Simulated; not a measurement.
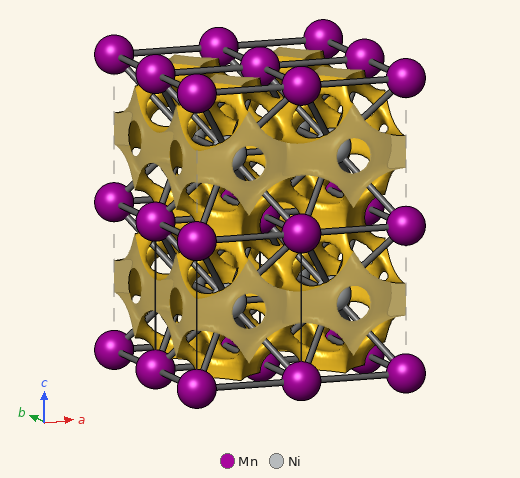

The yellow surface encloses the points that the centre of a probe sphere of radius 0.10 Å can occupy in MnNi (P4/mmm), computed on a grid of about 0.11 Å (2×2×2 cells shown, view slightly off an axis; pale faces close the region where the box cuts it).

Hard-sphere model; metallic radii: Mn 1.27 Å, Ni 1.24 Å.

The cell is taken from a calculation's input that goes back to an entry of the Crystallography Open Database (an earlier step may have relaxed or displaced it).

```yaml
crystal:
  lattice:
    - [2.61000, 0.00000, 0.00000]
    - [0.00000, 2.61000, 0.00000]
    - [0.00000, 0.00000, 3.49000]
  atoms:
    - { symbol: Mn, position: [0.00000, 0.00000, 0.00000] }
    - { symbol: Ni, position: [0.50000, 0.50000, 0.50000] }
```

> Is the space open to the probe made of pockets or channels?

Where they connect, they form a three-dimensional network.

> What share of the cell can the probe's centre reach?

About 15 % of the volume (3.5 Å³ of 23.8 Å³).

> Give the largest included and the largest free sphere.

The largest sphere that fits anywhere has a diameter of 1.01 Å; the largest that can travel through the crystal, about 0.5 Å.

> How does the connectivity change as the probe shrinks?

Below a radius of about 0.22 Å the space forms a three-dimensional network. These are grid estimates, good to about 0.05 Å.

Run time: the PBEsol single point behind this (2 atoms in its input) was stopped at its time limit after 43 s of wall time on one thread (processor not recorded). The program was a development build.
